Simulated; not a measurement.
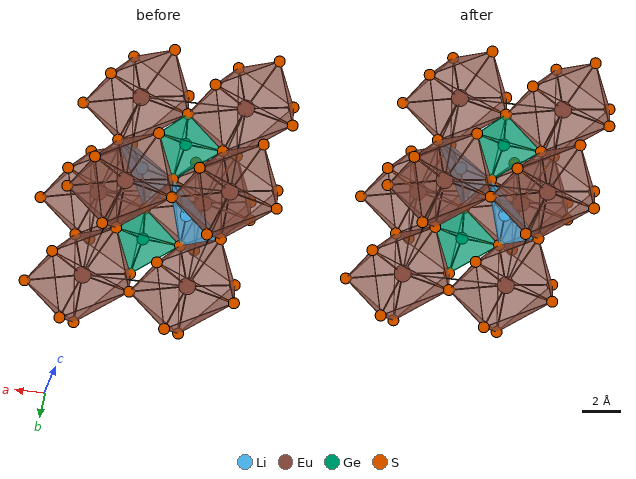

The structure of solid Li2EuGeS4 (set up in I-42m) before (left) and after (right) a relaxation, at one scale.

A polyhedral model of the cell of the calculation, seen from a free direction.

The calculation used an electronic-structure code, DFT PBEsol+U, scalar-relativistic, plane waves, PAW. Settings: plane-wave cutoff 420 eV; k-point mesh 6 × 6 × 6; occupations gaussian; smearing width 0.02 eV; U Eu 7.0 eV; collinear spin; cell and atoms relaxed; force threshold 0.005 eV/Å; at most 80 steps.

Q: Describe what moved and what it gained.

A: The largest moves relative to the cell, 0.030 Å, are those of S atoms. Li and Ge and Eu stay in place. The drawn cell changes as follows: a = b = c 6.039 → 5.963 Å (−1.3 %), α 114.1° → 113.9°, β 114.1° → 113.9°, γ 100.5° → 101.0°; the volume changes by −3.5 %. Among the contacts that change: Eu–S 3.174 → 3.118 Å, Eu–S 3.090 → 3.050 Å, Li–S 2.466 → 2.432 Å. The space group stays I-42m (No. 121). After 2 accepted moves (3 points after the start) the energy has fallen by 4.1 meV per atom. Largest force component: 0.11 eV/Å at the start, 0.00085 eV/Å at the end. The pressure goes from −1.25 to −0.01 GPa. At 1 point the geometry stayed and the basis and grid were re-selected for the new cell (energy shift of 0.1 meV per atom at most each time).

The PBEsol+U cell relaxation behind this (8 atoms in its input) took 33 s of wall time on 8 threads of Arm Neoverse V1, with a peak memory of 1 GiB. Command: `dft run input.yaml --threads 8 --pin off --max-ram 14336MiB --backend cpu --events-out ev --progress --plain --runs-dir out`. The host was shared, and the program was a development build.
